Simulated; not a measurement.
# Geometry relaxation, with input and output: CdHgTe₂ (part 1 of 2)

System: CdHgTe₂ (R3m, 4 atoms in the cell).
Method: DFT PBEsol, scalar-relativistic, plane waves, PAW, no spin polarisation.

The structure derives from a Materials Project entry.

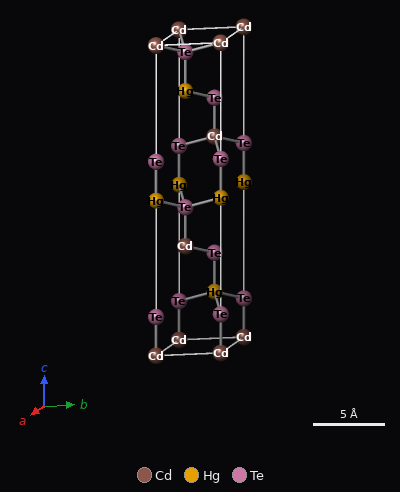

**Figure 1.** The input geometry (ball-and-stick view of the cell 3 times as large as that of the calculation, set on its symmetry axes, seen slightly off an axis).

Input file:
```yaml
crystal:
  lattice:
    - [2.3236307016, 1.341548811, 7.5833531998]
    - [-2.3236307016, 1.341548811, 7.5833531998]
    - [0.0, -2.6830976221, 7.5833531998]
  atoms:
    - { symbol: Cd, position: [0.99982653, 0.99982653, 0.99982653] }
    - { symbol: Hg, position: [0.50000908, 0.50000908, 0.50000908] }
    - { symbol: Te, position: [0.12481884, 0.12481884, 0.12481884] }
    - { symbol: Te, position: [0.62534555, 0.62534555, 0.62534555] }
basis:
  ecutwfc: 420
kpoints:
  mp_grid: { grid: [12, 12, 12] }
hamiltonian:
  xc: pbesol
scf:
  occupations: { method: gaussian, width: 0.1 }
output:
  forces: true
  stress: true
  eigenvalues: true
  write_density: true
  write_potential: true
  elf: true
  volumetric_format: npy
relax:
  adjacent_minimum: "off"
  f_tol: 0.005
  max_steps: 80
  cell: { stress_tol: 0.05 }
```

Run as:
```bash
dft run input.yaml --threads 1 --pin off --max-ram 2560MiB --backend cpu --events-out ev --progress --plain --runs-dir out
```

Log:
```
basis.fft_grid_basis auto: the FFT boxes are laid along the combinations [[1, -1, 0], [0, 1, 0], [0, -1, 1]] of the cell's own vectors, 4.647, 8.044 and 4.647 Å long. The dense box has 32×54×32 points. Along the cell's own vectors, as sized, it would have 54×54×54, 2.85 times as many. Of the 6 symmetry operations that the crystal satisfies within crystal.symmetry.tolerance (time reversal apart; of a slab, those that keep its plane) the dense box along the cell's own vectors carries 6, and the one as laid loses 4 of those. basis.fft_grid_basis: typed keeps the cell's own vectors: state it where this run's energies or levels are differenced outside the engine with another run's, or held beside a run that keeps those vectors. Those combinations have planes normal to reciprocal vector 3, as the cell's own vectors have. Each planar average written beside output.write_density, output.write_potential has a row for each plane of the box: 32. The volumetric files lie along those combinations, not along the cell's own vectors: a cube or XSF file states them, and fields.json those of NumPy files.
Engine: dft, x86_64-unknown-linux-gnu
Pseudopotentials: kind: paw
Pseudopotential: Cd, paw, valence charge 20, recommended cutoff 420 eV (normal), Cd.paw
Pseudopotential: Hg, paw, valence charge 20, recommended cutoff 420 eV (normal), Hg.paw
Pseudopotential: Te, paw, valence charge 16, recommended cutoff 420 eV (normal), Te.paw
Functional definition: PBEsol
  exchange = pbesol_x
  correlation = pbesol_c
Crystal: 4 atoms, lattice volume = 141.836 Å³
Basis set: ecut = 420 eV, 2791 PW (Γ), FFT grids on a1−a2, a2, −a2+a3, exchange–correlation on 64×108×64 points (8 copies of the dense FFT grid, shifted against one another)
Bands: 44, of which v1, the nominal top of the filled ones, is band 36 counted from 1 (35 counted from 0)
Symmetry: 6 space group operations
Space group: R3m (ITA 160), of the structure as read, at distance tolerance 5.2e-5 Å
k-points: 189 of 1728 (time reversal used)
Non-local potential: Cd, projectors of the file, l = 0: 3, l = 1: 2, l = 2: 2, l = 3: 1
Non-local potential: Hg, projectors of the file, l = 0: 3, l = 1: 2, l = 2: 2, l = 3: 1
Non-local potential: Te, projectors of the file, l = 0: 2, l = 1: 2, l = 2: 2, l = 3: 2
PAW form: soft (Blöchl's): semilocal exchange-correlation on the pseudo side does not see the compensation charge
PAW frozen core: Cd, regenerated for the run's functional, and the local potential with it (the file was generated under x = pbe(κ = 0.804, μ = 0.2195149727645171), c = pbe(β = 0.06672455060314922))
PAW frozen core: Hg, regenerated for the run's functional, and the local potential with it (the file was generated under x = pbe(κ = 0.804, μ = 0.2195149727645171), c = pbe(β = 0.06672455060314922))
PAW frozen core: Te, regenerated for the run's functional, and the local potential with it (the file was generated under x = pbe(κ = 0.804, μ = 0.2195149727645171), c = pbe(β = 0.06672455060314922))
PAW one-centre angular grid: Cd, 590 points (default); XC on 64 Gauss nodes
PAW one-centre angular grid: Hg, 590 points (default); XC on 64 Gauss nodes
PAW one-centre angular grid: Te, 590 points (default); XC on 64 Gauss nodes
Initial density: superposition of atomic densities (neutral atoms: chi_scale 0, normalization atom), corrected by the library's trained network
Initial wavefunctions: pseudopotential atomic-orbital guess
Functional: x = pbesol(κ = 0.804, μ = 0.12345679012345678), c = pbesol(β = 0.046)
SCF iter   1: F=—  HF=-35656.134658 eV  |F-HF|=—  |Δ(HF+E_count)|=         —  Δρ=3.14e-3  dr2=1.95e-2  ethr=1.77e-3  ⟨swp⟩=7.9  Hψ=34472  notcnv=0  defer=21
preconditioner: auto → Resta (q_TF=auto, 2.437 Å⁻¹)  ε∞=4.1  [insulator: Δε(μ)=0.235 eV  Ē_g=10.709 eV  σ=0.100 eV  W_gap=0.87  n_scr=28 (ndim 8)  ℏωp=18.7 eV  f_vac=0.200  D(μ)=0.04/eV (n_scr^D=0)  ε∞_Penn≈4.1]
SCF iter   2: F=—  HF=-35656.129876 eV  |F-HF|=—  |Δ(HF+E_count)|=   4.78e-3  Δρ=1.49e-3  dr2=5.68e-3  ethr=2.71e-5  ⟨swp⟩=2.0  Hψ=13198  notcnv=0  defer=31
SCF iter   3: F=—  HF=-35656.129258 eV  |F-HF|=—  |Δ(HF+E_count)|=   6.18e-4  Δρ=3.51e-4  dr2=3.01e-4  ethr=7.89e-6  ⟨swp⟩=2.0  Hψ=11240  notcnv=0  defer=31
SCF iter   4: F=—  HF=-35656.129436 eV  |F-HF|=—  |Δ(HF+E_count)|=   1.77e-4  Δρ=1.81e-4  dr2=8.74e-5  ethr=4.19e-7  ⟨swp⟩=2.0  Hψ=13141  notcnv=0  defer=31
SCF iter   5: F=—  HF=-35656.129552 eV  |F-HF|=—  |Δ(HF+E_count)|=   1.16e-4  Δρ=7.65e-5  dr2=1.28e-5  ethr=1.21e-7  ⟨swp⟩=2.0  Hψ=11240  notcnv=0  defer=31
SCF iter   6: F=—  HF=-35656.129571 eV  |F-HF|=—  |Δ(HF+E_count)|=   1.91e-5  Δρ=2.38e-5  dr2=9.22e-7  ethr=1.78e-8  ⟨swp⟩=2.0  Hψ=11273  notcnv=0  defer=31
SCF iter   7: F=-35656.129572 eV  HF=-35656.129572 eV  |F-HF|=4.13e-8  |Δ(HF+E_count)|=   1.24e-6  Δρ=5.54e-6  dr2=6.50e-8  ethr=1.39e-10  ⟨swp⟩=12.9  Hψ=65236  notcnv=0
SCF 1 converged in 7 iterations: F = -35656.129572 eV  dr2 = 6.50e-8
  greatest PAW one-centre occupation: 1.000 electrons in one spin orbital (limit 2), on the Cd atom at site 0 (counted from 0), in its partial waves of l = 0
relax step   1: F+E_penalty+E_count = -35656.12957232 eV  Δ(F+E_penalty+E_count) = +0.000e0 eV  max|allowed force component| = 1.163e-2 eV/Å  Δτ_max = 0.0000 Å  P = -1.251 GPa  Ω = 141.836 Å³  (7 SCF iters, dr2 threshold 1.00e-7 eV, accepted)
Crystal: 4 atoms, lattice volume = 134.905 Å³
Basis set: ecut = 420 eV, 2671 PW (Γ), FFT grids on a1−a2, a2, −a2+a3, exchange–correlation on 64×108×64 points (8 copies of the dense FFT grid, shifted against one another)
Initial density: handed on by an earlier stage of this run
Initial wavefunctions: those handed on with the density
iter 1 solved again at ethr=1.25e-5 eV; its pass at ethr=3.10e-3 eV (dr2=8.99e-3 eV) is discarded
SCF iter   1: F=—  HF=-35656.146148 eV  |F-HF|=—  |Δ(HF+E_count)|=         —  Δρ=1.64e-3  dr2=9.74e-3  ethr=1.25e-5  ⟨swp⟩=2.0  Hψ=40983  notcnv=0
preconditioner: auto → Resta (q_TF=auto, 2.457 Å⁻¹)  ε∞=4.1  [insulator: Δε(μ)=0.300 eV  Ē_g=10.931 eV  σ=0.100 eV  W_gap=0.87  n_scr=28 (ndim 8)  ℏωp=19.2 eV  f_vac=0.174  D(μ)=0.03/eV (n_scr^D=0)  ε∞_Penn≈4.1]
SCF iter   2: F=—  HF=-35656.143878 eV  |F-HF|=—  |Δ(HF+E_count)|=   2.27e-3  Δρ=6.42e-4  dr2=1.34e-3  ethr=1.25e-5  ⟨swp⟩=2.0  Hψ=10320  notcnv=0
SCF iter   3: F=—  HF=-35656.143553 eV  |F-HF|=—  |Δ(HF+E_count)|=   3.25e-4  Δρ=2.32e-4  dr2=1.50e-4  ethr=1.86e-6  ⟨swp⟩=2.0  Hψ=9056  notcnv=0
SCF iter   4: F=—  HF=-35656.143577 eV  |F-HF|=—  |Δ(HF+E_count)|=   2.33e-5  Δρ=6.33e-5  dr2=1.06e-5  ethr=2.09e-7  ⟨swp⟩=2.0  Hψ=11588  notcnv=0
SCF iter   5: F=—  HF=-35656.143582 eV  |F-HF|=—  |Δ(HF+E_count)|=   4.93e-6  Δρ=2.93e-5  dr2=1.57e-6  ethr=1.47e-8  ⟨swp⟩=2.1  Hψ=11849  notcnv=0
SCF iter   6: F=-35656.143583 eV  HF=-35656.143583 eV  |F-HF|=1.43e-7  |Δ(HF+E_count)|=   9.60e-7  Δρ=9.46e-6  dr2=1.41e-7  ethr=5.56e-10  ⟨swp⟩=12.4  Hψ=63596  notcnv=0
SCF 2 converged in 6 iterations: F = -35656.143583 eV  dr2 = 1.41e-7
relax step   2: F+E_penalty+E_count = -35656.14358270 eV  Δ(F+E_penalty+E_count) = -1.401e-2 eV  max|allowed force component| = 2.606e-2 eV/Å  Δτ_max = 0.0038 Å  P = +0.762 GPa  Ω = 134.905 Å³  energy of the carried Pulay correction = +1.243e-3 eV  (6 SCF iters, dr2 threshold 4.00e-7 eV, accepted)
Crystal: 4 atoms, lattice volume = 137.440 Å³
Basis set: ecut = 420 eV, 2713 PW (Γ), FFT grids on a1−a2, a2, −a2+a3, exchange–correlation on 64×108×64 points (8 copies of the dense FFT grid, shifted against one another)
iter 1 solved again at ethr=2.03e-6 eV; its pass at ethr=3.10e-3 eV (dr2=1.46e-3 eV) is discarded
SCF iter   1: F=—  HF=-35656.149139 eV  |F-HF|=—  |Δ(HF+E_count)|=         —  Δρ=6.47e-4  dr2=1.62e-3  ethr=2.03e-6  ⟨swp⟩=2.0  Hψ=38737  notcnv=0
preconditioner: auto → Resta (q_TF=auto, 2.450 Å⁻¹)  ε∞=4.1  [insulator: Δε(μ)=0.277 eV  Ē_g=10.870 eV  σ=0.100 eV  W_gap=0.88  n_scr=28 (ndim 8)  ℏωp=19.0 eV  f_vac=0.184  D(μ)=0.04/eV (n_scr^D=0)  ε∞_Penn≈4.1]
SCF iter   2: F=—  HF=-35656.148759 eV  |F-HF|=—  |Δ(HF+E_count)|=   3.80e-4  Δρ=2.49e-4  dr2=2.19e-4  ethr=2.03e-6  ⟨swp⟩=2.0  Hψ=10340  notcnv=0
SCF iter   3: F=—  HF=-35656.148712 eV  |F-HF|=—  |Δ(HF+E_count)|=   4.73e-5  Δρ=9.13e-5  dr2=2.43e-5  ethr=3.05e-7  ⟨swp⟩=2.0  Hψ=9299  notcnv=0
SCF iter   4: F=—  HF=-35656.148709 eV  |F-HF|=—  |Δ(HF+E_count)|=   2.49e-6  Δρ=2.40e-5  dr2=1.61e-6  ethr=3.38e-8  ⟨swp⟩=2.0  Hψ=11420  notcnv=0
SCF iter   5: F=-35656.148710 eV  HF=-35656.148710 eV  |F-HF|=8.19e-8  |Δ(HF+E_count)|=   7.59e-7  Δρ=1.17e-5  dr2=2.24e-7  ethr=5.56e-10  ⟨swp⟩=12.2  Hψ=61412  notcnv=0
SCF 3 converged in 5 iterations: F = -35656.148710 eV  dr2 = 2.24e-7
relax step   3: F+E_penalty+E_count = -35656.14870995 eV  Δ(F+E_penalty+E_count) = -5.127e-3 eV  max|allowed force component| = 8.231e-3 eV/Å  Δτ_max = 0.0036 Å  P = -0.048 GPa  Ω = 137.440 Å³  energy of the carried Pulay correction = +7.810e-4 eV  (5 SCF iters, dr2 threshold 4.00e-7 eV, accepted)
Crystal: 4 atoms, lattice volume = 137.288 Å³
iter 1 solved again at ethr=1.65e-8 eV; its pass at ethr=3.10e-3 eV (dr2=1.19e-5 eV) is discarded
SCF iter   1: F=—  HF=-35656.148755 eV  |F-HF|=—  |Δ(HF+E_count)|=         —  Δρ=5.89e-5  dr2=1.29e-5  ethr=1.65e-8  ⟨swp⟩=3.0  Hψ=37724  notcnv=0
preconditioner: auto → Resta (q_TF=auto, 2.450 Å⁻¹)  ε∞=4.1  [insulator: Δε(μ)=0.279 eV  Ē_g=10.868 eV  σ=0.100 eV  W_gap=0.88  n_scr=28 (ndim 8)  ℏωp=19.0 eV  f_vac=0.182  D(μ)=0.04/eV (n_scr^D=0)  ε∞_Penn≈4.1]
SCF iter   2: F=—  HF=-35656.148760 eV  |F-HF|=—  |Δ(HF+E_count)|=   4.96e-6  Δρ=2.57e-5  dr2=2.09e-6  ethr=1.65e-8  ⟨swp⟩=2.0  Hψ=10292  notcnv=0
SCF iter   3: F=—  HF=-35656.148769 eV  |F-HF|=—  |Δ(HF+E_count)|=   9.70e-6  Δρ=8.20e-6  dr2=1.67e-7  ethr=2.90e-9  ⟨swp⟩=2.0  Hψ=9771  notcnv=0
SCF iter   4: F=—  HF=-35656.148769 eV  |F-HF|=—  |Δ(HF+E_count)|=   3.79e-8  Δρ=2.05e-6  dr2=8.82e-9  ethr=2.31e-10  ⟨swp⟩=2.0  Hψ=11595  notcnv=0
SCF iter   5: F=-35656.148769 eV  HF=-35656.148769 eV  |F-HF|=1.09e-10  |Δ(HF+E_count)|=  9.46e-11  Δρ=6.18e-7  dr2=7.70e-10  ethr=9.28e-12  ⟨swp⟩=8.9  Hψ=46318  notcnv=0
SCF 4 converged in 5 iterations: F = -35656.148769 eV  dr2 = 7.70e-10
relax step   4: F+E_penalty+E_count = -35656.14876931 eV  Δ(F+E_penalty+E_count) = -5.936e-5 eV  max|allowed force component| = 8.719e-4 eV/Å  Δτ_max = 0.0013 Å  P = -0.002 GPa  Ω = 137.288 Å³  energy of the carried Pulay correction = +8.084e-4 eV  (5 SCF iters, dr2 threshold 6.68e-9 eV, accepted)
Initial wavefunctions: pseudopotential atomic-orbital guess (no wavefunctions were taken with the density)
iter 1 solved again at ethr=4.59e-7 eV; its pass at ethr=3.10e-3 eV (dr2=3.30e-4 eV) is discarded
SCF iter   1: F=—  HF=-35656.147904 eV  |F-HF|=—  |Δ(HF+E_count)|=         —  Δρ=5.27e-5  dr2=6.38e-7  ethr=4.59e-7  ⟨swp⟩=3.3  Hψ=54722  notcnv=0
preconditioner: auto → Resta (q_TF=auto, 2.450 Å⁻¹)  ε∞=4.1  [insulator: Δε(μ)=0.279 eV  Ē_g=10.869 eV  σ=0.100 eV  W_gap=0.88  n_scr=28 (ndim 8)  ℏωp=19.0 eV  f_vac=0.182  D(μ)=0.04/eV (n_scr^D=0)  ε∞_Penn≈4.1]
SCF iter   2: F=—  HF=-35656.147921 eV  |F-HF|=—  |Δ(HF+E_count)|=   1.61e-5  Δρ=2.53e-5  dr2=1.49e-7  ethr=8.86e-10  ⟨swp⟩=2.5  Hψ=15137  notcnv=0
SCF iter   3: F=—  HF=-35656.147921 eV  |F-HF|=—  |Δ(HF+E_count)|=   1.21e-7  Δρ=5.28e-6  dr2=7.43e-9  ethr=2.07e-10  ⟨swp⟩=2.0  Hψ=14376  notcnv=0
SCF iter   4: F=—  HF=-35656.147921 eV  |F-HF|=—  |Δ(HF+E_count)|=   5.14e-9  Δρ=6.26e-7  dr2=2.33e-10  ethr=1.03e-11  ⟨swp⟩=2.0  Hψ=14743  notcnv=0
SCF iter   5: F=-35656.147921 eV  HF=-35656.147921 eV  |F-HF|=0.00e0  |Δ(HF+E_count)|=  8.00e-11  Δρ=1.62e-7  dr2=2.85e-11  ethr=1.00e-12  ⟨swp⟩=8.5  Hψ=41779  notcnv=0
SCF 5 converged in 5 iterations: F = -35656.147921 eV  dr2 = 2.85e-11
relax step   5: F+E_penalty+E_count = -35656.14792065 eV  Δ(F+E_penalty+E_count) = +8.487e-4 eV  max|allowed force component| = 8.660e-4 eV/Å  Δτ_max = 0.0000 Å  P = +0.000 GPa  Ω = 137.288 Å³  stress off target by 6.85e-4 GPa  SCF on the basis re-selected at this cell (its energy is not comparable with the rows above)  (5 SCF iters)
```

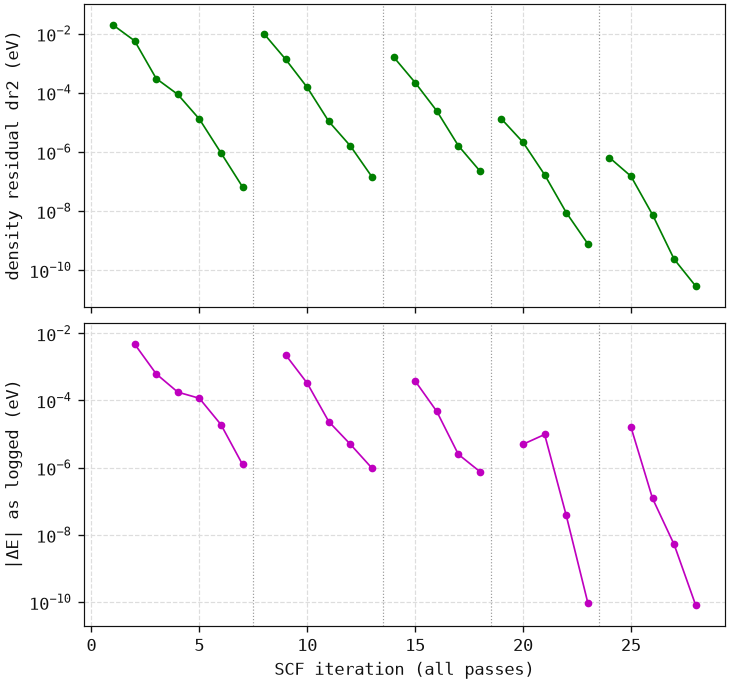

**Figure 2.** Convergence of the self-consistent field: density residual dr2 and size of the energy change against the SCF iteration. The dotted lines part the SCF passes of the relaxation: geometry steps, rejected trials and re-solves on a re-selected basis. The 5 passes take 5 to 7 iterations each, 28 in all.

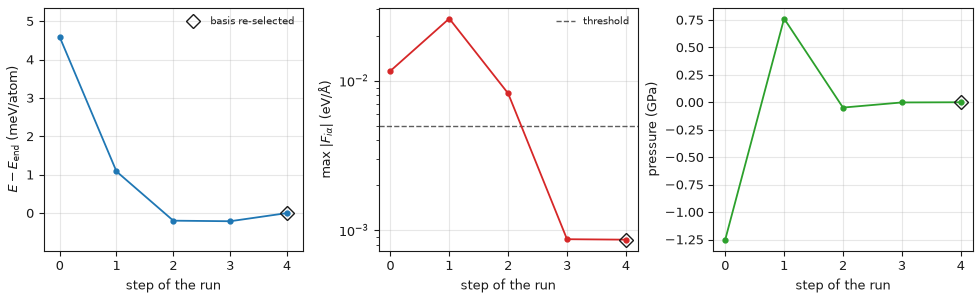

**Figure 3.** Progress of the relaxation, step by step (the first geometry is step 0 here and step 1 in the log).

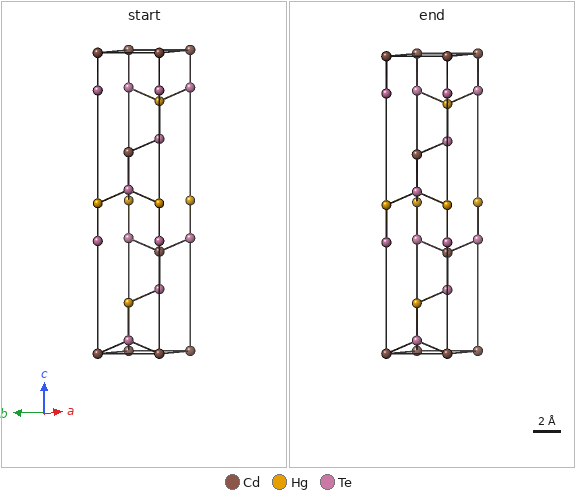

**Figure 4.** Before (left) and after (right) the relaxation, at one scale (ball-and-stick view of the cell 3 times as large as that of the calculation, set on its symmetry axes, seen at an oblique angle). After 3 geometry steps the energy has fallen by 4.8 meV per atom. Largest force component: 0.012 eV/Å at the start, 0.00087 eV/Å at the end. Pressure: −1.25 GPa at the start and 0.00 GPa at the end. The atoms keep their places relative to the cell (all moves are under 0.005 Å). The volume changes by −3.2 %, with a = b 4.647 → 4.599 Å (−1.0 %), c 22.750 → 22.485 Å (−1.2 %). Among the contacts that change: Hg2–Te3 2.847 → 2.816 Å, Cd1–Te3 2.844 → 2.814 Å. The space group stays R3m (No. 160). A last SCF at the same geometry on a re-selected plane-wave basis shifts the energy by +0.2 meV per atom. (Atoms are counted from 1 in the order of the input.)

Timing: a run of the PBEsol cell relaxation behind this (4 atoms in its input) took 10 min of wall time on one thread of Arm Neoverse V2, with a peak memory of 1 GiB. The host was shared, and the program was a development build.
